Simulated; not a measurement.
```xyz
12
Lattice="6.0101 0.0000 0.0000 0.0000 6.0101 0.0000 0.0000 0.0000 6.0101" Properties=species:S:1:pos:R:3 pbc="T T T"
Al    4.5076    1.5025    4.5076
Al    1.5025    4.5076    4.5076
Al    1.5025    1.5025    4.5076
Al    4.5076    4.5076    4.5076
Al    1.5025    1.5025    1.5025
Al    4.5076    4.5076    1.5025
Al    4.5076    1.5025    1.5025
Al    1.5025    4.5076    1.5025
Au    0.0000    0.0000    0.0000
Au    3.0051    3.0051    0.0000
Au    3.0051    0.0000    3.0051
Au    0.0000    3.0051    3.0051
```

Space group Fm-3m; a cell that goes back to a database of computed crystals (as listed there, or changed since), not necessarily the ambient phase.

Theory: DFT r2SCAN, scalar-relativistic, plane waves, PAW.

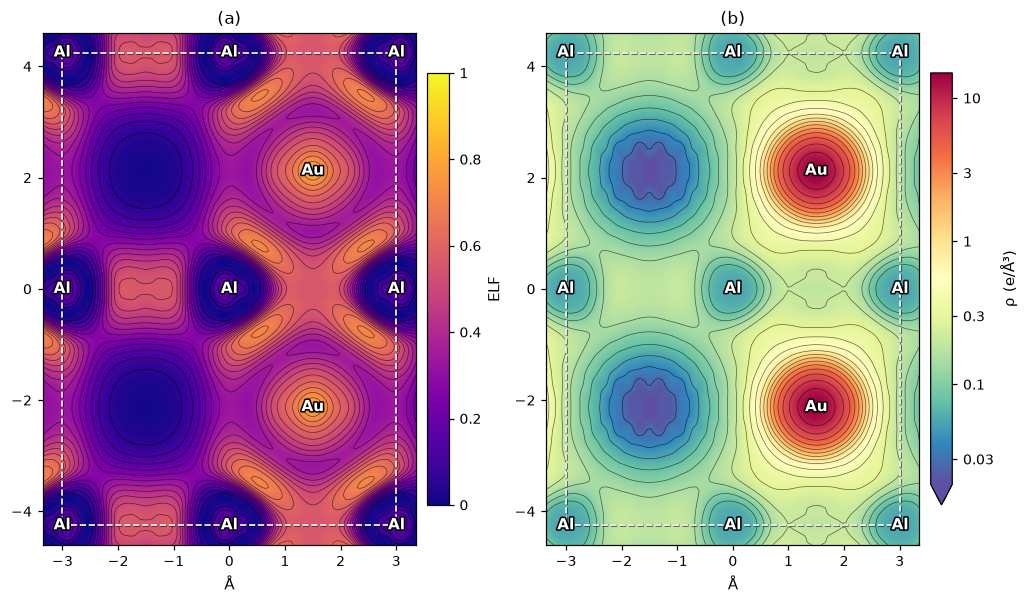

Al$_{2}$Au. (a) ELF; (b) valence pseudo-density on the (110) plane of the conventional cell.

What do the fields say about this system?

Answer.
- Atoms in the plane: Al and Au.
- Al–Au (2.60 Å): ρ at the midpoint is about 0.41 e/Å³; the ELF is about 0.50 at the midpoint.
- Between the atoms the lowest density in this plane is 0.02 e/Å³.
- The features right at Au lie inside the PAW spheres, where the map follows smoothed inner orbitals and isn't to be read closely.

Timing: the r2SCAN single point behind this (6 atoms in its input) took 70 s (wall time) on one thread (processor not recorded). Command: `dft run input.yaml --threads 1 --pin off --max-ram 1331MiB --backend cpu --events-out ev --progress --plain --runs-dir out`. The program was a development build.
